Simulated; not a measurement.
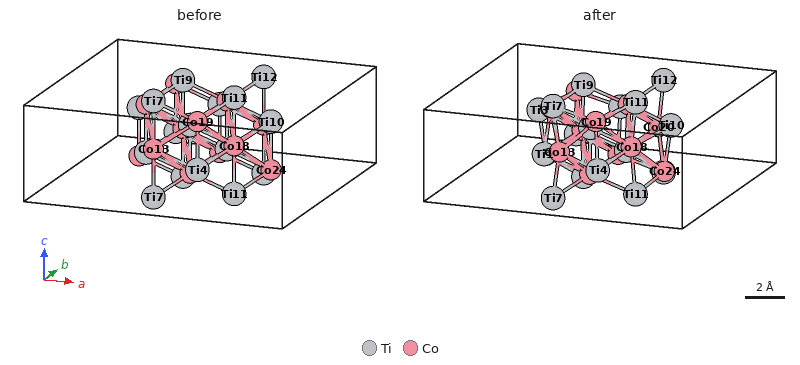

The structure of a wire of composition TiCo before (left) and after (right) a relaxation, at one scale.

A ball-and-stick model of the cell of the calculation, with the vacuum cut short (origin shifted), seen slightly off an axis.

Case: wire along [1 1 1], 24 atoms a period.

Computed with DFT PBE, scalar-relativistic, plane waves, PAW.

Input file:
```yaml
crystal:
  lattice:
    - [16.3, 0.0, 0.0]
    - [0.0, 15.6, 0.0]
    - [0.0, 0.0, 5.1711888771]
  atoms:
    - { symbol: Ti, position: [0.3504465144, 0.4323356084, 0.0] }
    - { symbol: Ti, position: [0.3504465144, 0.7029931749, 0.0] }
    - { symbol: Ti, position: [0.2756697717, 0.5676643916, 0.3333333333] }
    - { symbol: Ti, position: [0.5747767428, 0.2970068251, 0.0] }
    - { symbol: Ti, position: [0.5747767428, 0.5676643916, 0.0] }
    - { symbol: Ti, position: [0.5, 0.4323356084, 0.3333333333] }
    - { symbol: Ti, position: [0.4252232572, 0.2970068251, 0.6666666667] }
    - { symbol: Ti, position: [0.5, 0.7029931749, 0.3333333333] }
    - { symbol: Ti, position: [0.4252232572, 0.5676643916, 0.6666666667] }
    - { symbol: Ti, position: [0.7243302283, 0.5676643916, 0.3333333333] }
    - { symbol: Ti, position: [0.6495534856, 0.4323356084, 0.6666666667] }
    - { symbol: Ti, position: [0.6495534856, 0.7029931749, 0.6666666667] }
    - { symbol: Co, position: [0.4252232572, 0.2970068251, 0.1666666667], spin: 1.09 }
    - { symbol: Co, position: [0.4252232572, 0.5676643916, 0.1666666667], spin: 1.09 }
    - { symbol: Co, position: [0.3504465144, 0.4323356084, 0.5], spin: 1.09 }
    - { symbol: Co, position: [0.3504465144, 0.7029931749, 0.5], spin: 1.09 }
    - { symbol: Co, position: [0.2756697717, 0.5676643916, 0.8333333333], spin: 1.09 }
    - { symbol: Co, position: [0.6495534856, 0.4323356084, 0.1666666667], spin: 1.09 }
    - { symbol: Co, position: [0.5747767428, 0.2970068251, 0.5], spin: 1.09 }
    - { symbol: Co, position: [0.6495534856, 0.7029931749, 0.1666666667], spin: 1.09 }
    - { symbol: Co, position: [0.5747767428, 0.5676643916, 0.5], spin: 1.09 }
    - { symbol: Co, position: [0.5, 0.4323356084, 0.8333333333], spin: 1.09 }
    - { symbol: Co, position: [0.5, 0.7029931749, 0.8333333333], spin: 1.09 }
    - { symbol: Co, position: [0.7243302283, 0.5676643916, 0.8333333333], spin: 1.09 }
basis:
  ecutwfc: 420
kpoints:
  mp_grid: { grid: [1, 1, 11] }
hamiltonian:
  xc: pbe
scf:
  occupations: { method: gaussian, width: 0.05 }
  lower_state_search: "off"
output:
  forces: true
  stress: true
  eigenvalues: true
  populations: true
  write_density: true
  write_potential: true
  elf: true
  volumetric_format: npy
magnetization:
  spin_polarized: true
relax:
  adjacent_minimum: "off"
  f_tol: 0.02
  max_steps: 45
  cell: { fix: [a, b, alpha, beta, gamma], stress_tol: 0.03 }
```

Run as
```bash
dft run input.yaml --threads 4 --pin off --max-ram 11264MiB --backend cpu --events-out ev --progress --plain --runs-dir out
```

### What changed between the two?

The run was cut off at its time limit before it had confirmed the relaxation, so the last structure need not be the relaxed one. The largest moves relative to the layer's centre, 0.39 Å, are those of Co13, Co16, Co17, Co19, Co20 and Co24. By element the largest moves are Co 0.39 Å, Ti 0.11 Å. Along the periodic axis the drawn cell goes c 5.171 → 4.940 Å (−4.5 %). Among the contacts that change: Co13–Co22 2.986 → 2.532 Å, Ti5–Co20 2.586 → 2.289 Å, Co13–Co19 2.986 → 2.724 Å, Ti10–Co20 2.586 → 2.364 Å. Bond angles that change, for instance: Co19–Ti11–Co24 180.0° → 158.4°, Co13–Ti7–Co13 180.0° → 162.2°, Co18–Ti11–Co18 180.0° → 163.8°. The energy falls by 3.688 eV per cell of the calculation in 2 geometry steps. Largest force component: 1.8 eV/Å at the start, 0.49 eV/Å at the end. The program noted that the starting moments weren't kept. The run took 40 min on 4 threads of AMD EPYC 9R45 96-Core Processor (Zen 5), on a shared host, peak memory 9.5 GiB.
